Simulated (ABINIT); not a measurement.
System: HfO$_{2}$, space group Pnma (No. 62), 12 atoms in the cell.

```
Hf O
1.0
     5.55640    0.00000    0.00000
     0.00000    3.33360    0.00000
     0.00000    0.00000    6.50500
Hf O
4 8
Direct
  0.74868 0.75000 0.60787
  0.25132 0.25000 0.39213
  0.24868 0.75000 0.89213
  0.75132 0.25000 0.10787
  0.63950 0.25000 0.42340
  0.36050 0.75000 0.57660
  0.13950 0.25000 0.07660
  0.86050 0.75000 0.92340
  0.52079 0.25000 0.84145
  0.47921 0.75000 0.15855
  0.02079 0.25000 0.65855
  0.97921 0.75000 0.34145
```

Computed with ABINIT 10.8.3 (patched build): PBEsol, JTH PAW PBE v2.0, no spin polarisation, no spin-orbit coupling, 4×7×3 k mesh, 626 eV cutoff, Fermi-Dirac smearing of 0.05 eV.

What will the band structure look like? The path is Γ–X–S–Y–Γ–Z–U–R–T–Z.

A wide-gap semiconductor or insulator. The gap along this path is 3.31 eV and direct: both edges lie at Γ. The top valence level at Γ is a single band, not degenerate (spin aside). The next level lies only 0.05 eV lower. The top valence band spans 0.8 eV and the lowest conduction band 2.4 eV. The direct gaps are 5.42 eV at T, 4.50 eV at Y and 6.31 eV at S.

The PAW data sets were made with another functional. Spin-orbit coupling is left out, which matters for Hf. LDA, GGA and most meta-GGA functionals understate gaps. The cell is at −9 GPa in this functional. The usual form of HfO2 is monoclinic. In reduced coordinates of the cell that was run, X is (0, −0.5, 0), S is (−0.5, −0.5, 0), Y is (−0.5, 0, 0), Z is (0, 0, −0.5), U is (0, −0.5, −0.5), R is (−0.5, −0.5, −0.5) and T is (−0.5, 0, −0.5).

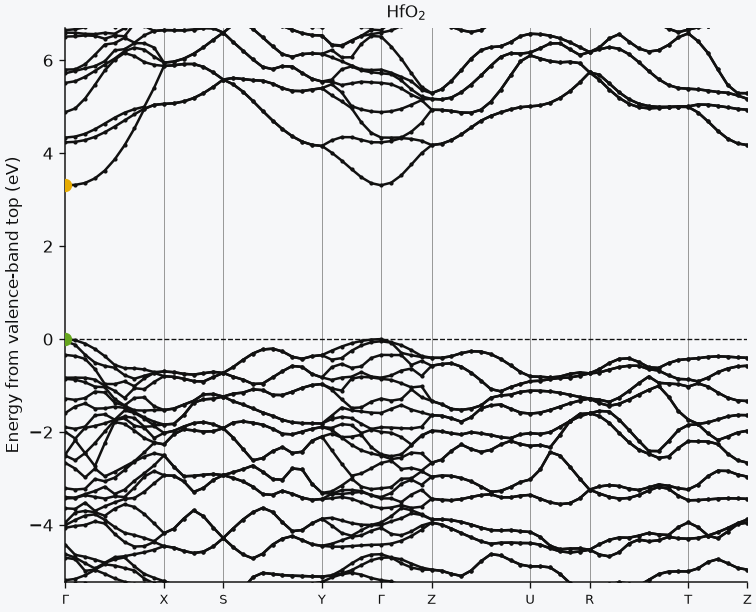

Band structure. Energies are counted from the top of the valence band. The path runs straight from each named point to the next.

Timing: a run of the PBEsol band structure behind this (12 atoms in its input) took 13 min on one thread of AMD EPYC 9R45 (Zen 5). The command was `abinit run.abi > log 2>&1`. The host was shared with other jobs, which can slow a run.
